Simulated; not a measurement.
The input:

```
crystal:
  lattice:
    - [2.920597, 0.0, 0.0]
    - [-1.460298, 2.529311, 0.0]
    - [-1.460298, 0.843104, 4.837398]
  atoms:
    - { symbol: O, position: [0.2417, 0.7583, 0.7251] }
    - { symbol: O, position: [0.7583, 0.2417, 0.2749] }
    - { symbol: Ga, position: [0.5, 0.5, 0.5] }
    - { symbol: Li, position: [0.0, 0.0, 0.0] }
  symmetry: { tolerance: 0.0003 }
kpoints:
  mp_grid: { grid: [10, 10, 10], shift: [0, 0, 0] }
  band_path:
    path:
      - [0.0, 0.0, 0.0]
      - [0.0, 0.0, 0.5]
      - [0.62616461, -0.3130823, 0.1869177]
      - [0.6869177, -0.37383539, -0.1869177]
      - [0.5, 0.0, 0.0]
      - [0.0, 0.0, 0.0]
      - [0.6869177, -0.34345885, -0.34345885]
      - [0.65654115, -0.34345885, 0.0]
      - [0.5, -0.5, 0.0]
      - [0.0, 0.0, 0.0]
    npoints: 6
magnetization:
  spin_polarized: false
scf:
  occupations: { method: cold, width: 0.0141 }
  lower_state_search: "off"
  max_iter: 200
hamiltonian:
  pseudopotentials: { kind: paw }
  xc: pbe
basis:
  ecutwfc: 420
  fft_grid_basis: typed
output:
  forces: true
  stress: true
  eigenvalues: true
  bader: true
  populations: true
  elf: true
  write_potential: true
  volumetric_format: npy
  dos:
    e_range: [-12, 8]
    de: 0.05
    projected: { site_lists: { Ga: [Ga], Li: [Li], O: [O] } }
  write_density: true
checkpoint:
  read: saved_state
```

Run as:
```bash
dft run input.yaml --threads 1 --pin off --max-ram 2560MiB --backend cpu --events-out ev --progress --plain --runs-dir out
```

What does the calculation give for the electronic structure? The path is Γ–T–H2–H0–L–Γ–S0–S2–F–Γ.

The bands leave a gap. The gap along this path is 4.01 eV and indirect, from the valence-band top between Γ and S0 to the conduction-band bottom at Γ; the smallest direct gap is 4.19 eV, at Γ. The direct gaps are 4.19 eV at Γ and 5.24 eV at T.

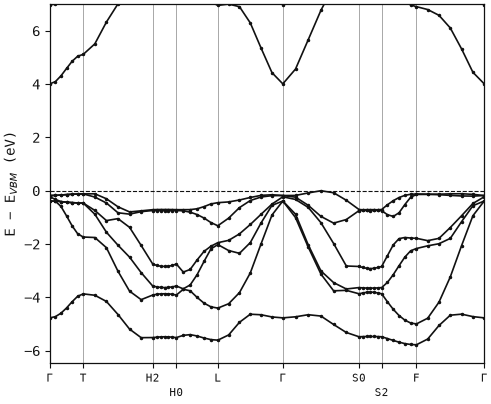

Band structure. Energies are counted from the top of the valence band. The path runs straight from each named point to the next. The path has few k points, so lines between them are rough.

The run behind this (4 atoms in its input) took 39 s of wall time on one thread (processor not recorded). The program was a development build.
